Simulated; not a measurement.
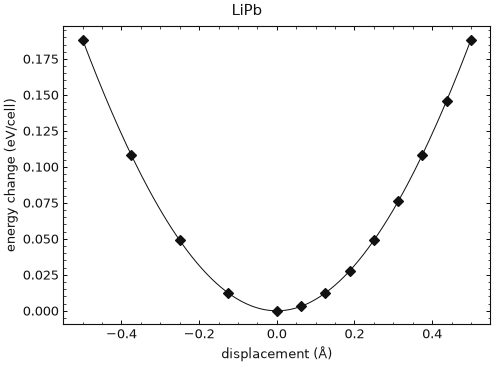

The figure shows the energy change against displacement for LiPb, space group Pm-3m (No. 221).

Structure:
```
CELL_PARAMETERS angstrom
3.52200 0.00000 0.00000
0.00000 3.52200 0.00000
0.00000 0.00000 3.52200
ATOMIC_POSITIONS crystal
Li 0.50000 0.50000 0.50000
Pb 0.00000 0.00000 0.00000
```

Calculation: all atoms of one element of a crystal moved along a line, all else fixed, by plane-wave density functional theory with PAW datasets, free energies less that of the undisturbed cell, pressure positive in compression; scalar-relativistic. Level: PBEsol, no spin polarisation.

```tsv
setting	value
wave cutoff	420 eV
k mesh	14×14×14
occupations	Gaussian
smearing width	0.15 eV
k shift	(0, 0, 0) (mesh steps)
start	as given
moved element	Pb
direction	(1, 0, 0) (Cartesian unit vector)
```

The points at displacement −0.375, −0.125, 0.25 and 0.5 follow from computed ones by symmetry.

From this curve and the settings, what does the calculation give for the force along the direction (sum over moved atoms) and pressure at the same points?

The force along the direction (sum over moved atoms) falls from 0.71 eV/Å at displacement −0.5000 Å to −0.71 eV/Å at 0.5000 Å, and changes sign near 0.00 Å. The pressure goes from 1.087 GPa at displacement −0.5000 Å to 1.087 GPa at 0.5000 Å, not monotonically, with a low of −0.297 GPa at 0.0000 Å, and changes sign near −0.22 Å and 0.23 Å.

```
displacement (Å)  force along the direction (sum over moved atoms) (eV/Å)  pressure (GPa)
         -0.5000                                                     0.71           1.087
         -0.3750                                                     0.56           0.495
         -0.2500                                                     0.39           0.060
         -0.1250                                                     0.20          -0.207
          0.0000                                                     0.00          -0.297
          0.0625                                                    -0.10          -0.275
          0.1250                                                    -0.20          -0.207
          0.1875                                                    -0.29          -0.095
          0.2500                                                    -0.39           0.060
          0.3125                                                    -0.48           0.257
          0.3750                                                    -0.56           0.495
          0.4375                                                    -0.64           0.772
          0.5000                                                    -0.71           1.087
```

Keep in mind: reference crystal is not relaxed.

Cost: 8 of the runs behind this (PBEsol single point; inputs of 2 atoms) took 3.7 to 11 s of wall time each (median 11 s), on one thread of Arm Neoverse V1 or Arm Neoverse V2. Launch command: `dft run input.yaml --threads 1 --pin off --max-ram 2560MiB --backend cpu --events-out ev --progress --plain --runs-dir out`. The hosts were shared, so the times are rough. The program was a development build.
